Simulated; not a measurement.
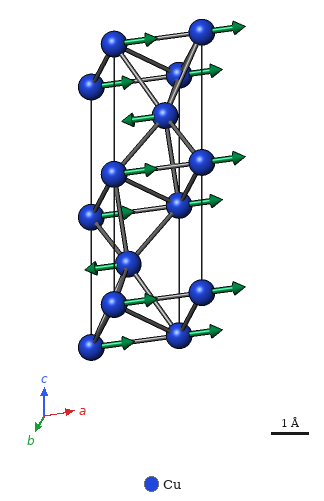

One vibrational mode of crystalline Cu relaxed at 7 GPa at the zone centre. The green arrows give the relative displacements of the atoms. The picture is a ball-and-stick view of the cell of the calculation, seen from a free direction.

Computed with DFT PBE, scalar-relativistic, plane waves, PAW.

Input file:
```yaml
crystal:
  lattice:
    - [2.5279666242, 0.0, 0.0]
    - [-1.2639833121, 2.1892833165, 0.0]
    - [0.0, 0.0, 8.2729176609]
  atoms:
    - { symbol: Cu, position: [0.0, 0.0, 0.0] }
    - { symbol: Cu, position: [0.3333333333, 0.6666666667, 0.25] }
    - { symbol: Cu, position: [0.0, 0.0, 0.5] }
    - { symbol: Cu, position: [0.6666666667, 0.3333333333, 0.75] }
basis:
  ecutwfc: 420
kpoints:
  mp_grid: { grid: [18, 18, 6] }
hamiltonian:
  xc: pbe
scf:
  occupations: { method: fermi_dirac, width: 0.15 }
output:
  eigenvalues: true
phonons:
  method: dfpt
  eigenvectors: true
```

Run as
```bash
dft run input.yaml --threads 1 --pin off --max-ram 3072MiB --backend cpu --events-out ev --progress --plain --runs-dir out
```

The frequencies depend somewhat on the k-mesh and the smearing.

Q: Give the symmetry, activity and frequency of this mode.

A: This is the E₁u mode (doubly degenerate; one member of the set is drawn) at 116 cm⁻¹, optical level 3 of 6, counted from below, infrared-active by symmetry. The Cu (2a) sublattice moves against the Cu (2c) sublattice, along a. In this calculation the crystal has no gap, so free carriers would screen its infrared response.

Timing: the PBE phonon run behind this took 8.5 min of wall time on one thread of Intel Xeon 6975P-C (Granite Rapids), with a peak memory of 2.4 GiB. The host was shared, so the time is rough. The program was a development build.
